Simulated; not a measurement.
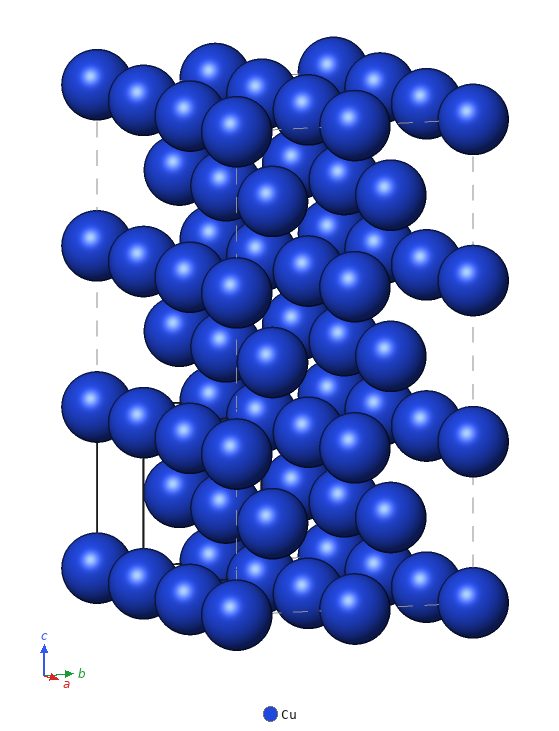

An orthographic spheres-only view of the structure, slightly off an axis. The drawing covers 3×2×3 cells, and the solid lines enclose one conventional unit cell.

Cu, space group I4/mmm (No. 139), a = 2.65 Å, b = 2.65 Å, c = 3.39 Å, α = 90.00°, β = 90.00°, γ = 90.00°.

Computed with DFT PBEsol, scalar-relativistic, plane waves, PAW. Settings: 420 eV cutoff, k-points about 0.11 Å⁻¹ apart, Gaussian smearing of 0.15 eV, no spin polarisation.

**Does it come out as a metal, or with a gap?**

A metal: bands cross the Fermi level.

**Give the pressure and its sign.**

The computed pressure is -6.7 GPa (stretched: it would shrink). The stress isn't hydrostatic: its largest component is 7.7 GPa in size.

Provenance: a structure as deposited in the Crystallography Open Database. The cell was then strained or its atoms displaced on purpose. It was the input of a calculation with the program.

At this level of theory the cell isn't at rest (stretched, at -7 GPa), so its distances can differ from those at equilibrium, the more so the softer the solid.

The PBEsol single point behind this needed 13 s of wall time on 2 threads of Intel Xeon Platinum 8259CL (Skylake/Cascade Lake), with a peak memory of 0.6 GiB. Launch command: `dft run input.yaml --threads 2 --pin off --max-ram 5120MiB --backend cpu --events-out ev --progress --plain --runs-dir out`. The host was shared, and the program was a development build.
